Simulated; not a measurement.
System: Ti, space group P6/mmm (No. 191).

The given structure:
```yaml
crystal:
  lattice:
    - [4.57954, 0.00000, 0.00000]
    - [-2.28977, 3.96599, 0.00000]
    - [0.00000, 0.00000, 2.83217]
  atoms:
    - { symbol: Ti, position: [0.00000, 0.00000, 0.00000] }
    - { symbol: Ti, position: [0.33333, 0.66667, 0.50000] }
    - { symbol: Ti, position: [0.66667, 0.33333, 0.50000] }
```

Method: energy, stress and cell of a relaxed crystal along a series of strains, atoms and what the cell freedom names relaxed within the symmetry; plane waves with PAW datasets, Γ-centred k mesh; energies extrapolated to zero smearing. Level: PBE, no spin polarisation.

- wave cutoff: 420 eV
- k mesh: 12×12×14
- occupations: Gaussian
- smearing width: 0.1 eV
- strain kind: isotropic
- cell freedom: cell held, all vectors scaled

Predict the energy change against strain. The strain takes the values −3, −2, −1, 0, 1, 2, 3 %.

The energy rises on both sides of the starting structure, which is therefore the lowest of these points. The energy change is 52.58 meV/atom at strain −3 % and 45.08 meV/atom at 3 %; the lowest computed point is at strain 0 % (0.00 meV/atom), in a single well. The solid is metallic at every point.

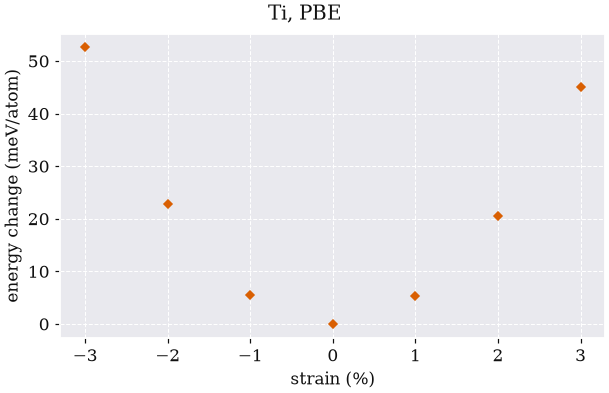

Note: lies under the reference phase in this functional.

Run times: 7 timed runs behind this (PBE single point; inputs of 3 atoms) needed 13 to 15 s of wall time each (median 14 s), on one thread (processor not recorded). The program was a development build.
